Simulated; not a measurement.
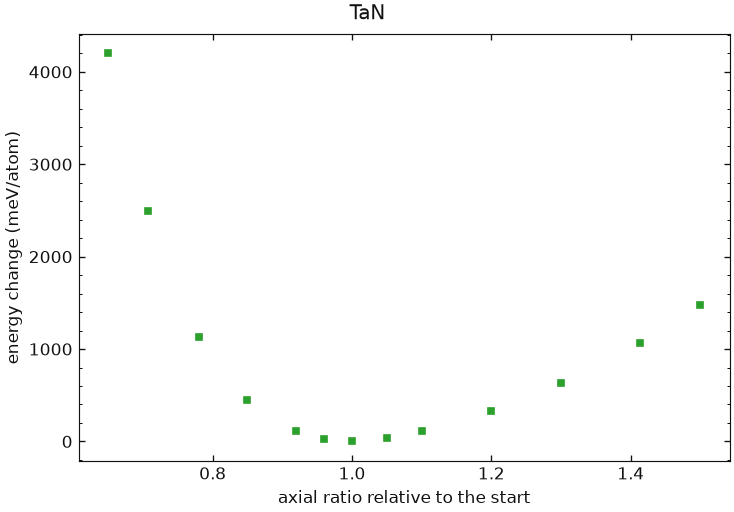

The plot gives the computed energy change against relative axial ratio for TaN, space group Fm-3m (No. 225).

Starting cell:
```yaml
crystal:
  lattice:
    - [0.00000, 2.17900, 2.17900]
    - [2.17900, 0.00000, 2.17900]
    - [2.17900, 2.17900, 0.00000]
  atoms:
    - { symbol: Ta, position: [0.50000, 0.50000, 0.50000] }
    - { symbol: N, position: [0.00000, 0.00000, 0.00000] }
```

Computed with an electronic-structure code: deformation of a crystal at fixed volume, lengths along the axis scaled against those across it, fractional coordinates fixed, by plane-wave density functional theory with PAW datasets, free energies less that of the undisturbed cell; scalar-relativistic. Level: PBE, no spin polarisation.

- wave cutoff: 420 eV
- k mesh: 20×20×20
- occupations: Gaussian
- smearing width: 0.15 eV
- k shift: (0, 0, 0) (mesh steps)
- start: as given
- path: tetragonal
- axis direction: (0, 0, 1) (Cartesian unit vector)

At which relative axial ratio is the energy change least?

The lowest computed point is at relative axial ratio 1.000 (0 meV/atom), in a single well.

Note: atoms far too close at some points of the scan; reference crystal is not relaxed.

Time and hardware: 13 of the runs behind this (PBE single point; inputs of 2 atoms) took 5.5 to 11 s of wall time each (median 8.1 s), on one thread of Arm Neoverse V2 or Intel Xeon Platinum 8488C (Sapphire Rapids). The hosts were shared, so the times are rough. The program was a development build.
